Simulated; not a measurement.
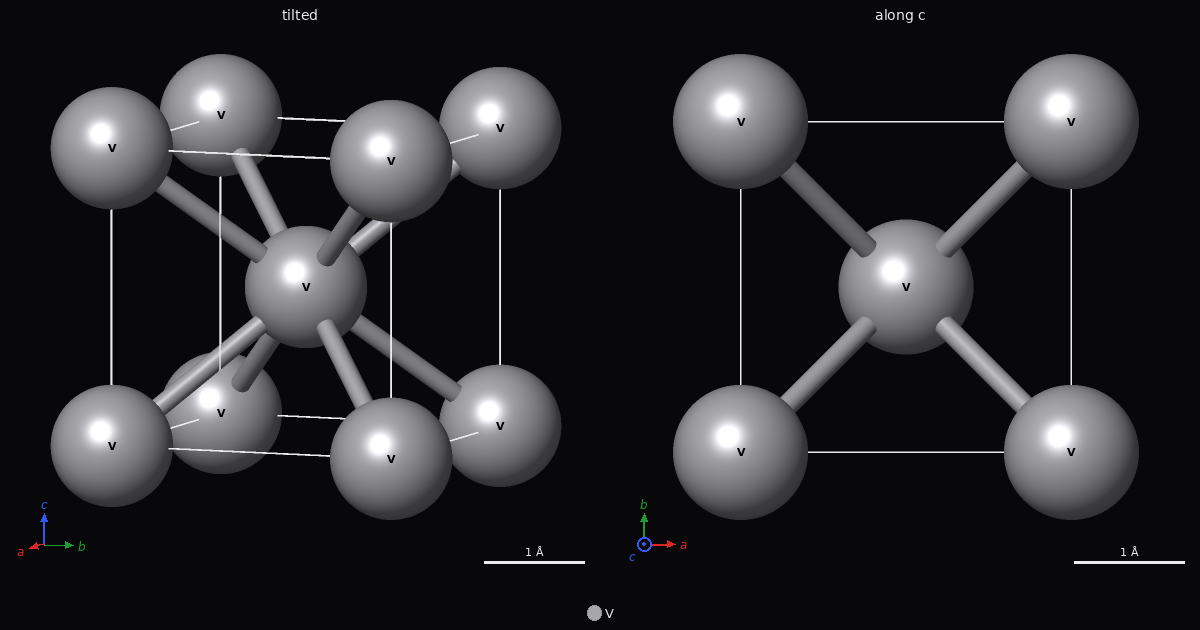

The image is a ball-and-stick drawing of a crystal, viewed slightly off an axis and along the c axis. Lines trace the edges of the conventional unit cell.

Lattice: a = 3.026 Å, b = 3.026 Å, c = 3.026 Å, α = 90.00°, β = 90.00°, γ = 90.00°.

> Give the number of atoms in the outlined cell.

2 (vanadium), counting shared atoms by their share.

> Which of the Bravais lattices applies?

Body-centred cubic.

> Does the bonding give isolated units, chains, sheets or a framework?

The bonds build a three-dimensional framework.

Starting structure: a measured structure from the Crystallography Open Database. Earlier steps of the study may have refined or changed the cell and positions. The program was used for an electronic-structure calculation on it.

At this level of theory the cell isn't at rest (stretched, at -5 GPa), so its distances can differ from those at equilibrium, the more so the softer the solid.

The run behind this took 8.2 s of wall time on one thread (processor not recorded). The program was a development build.
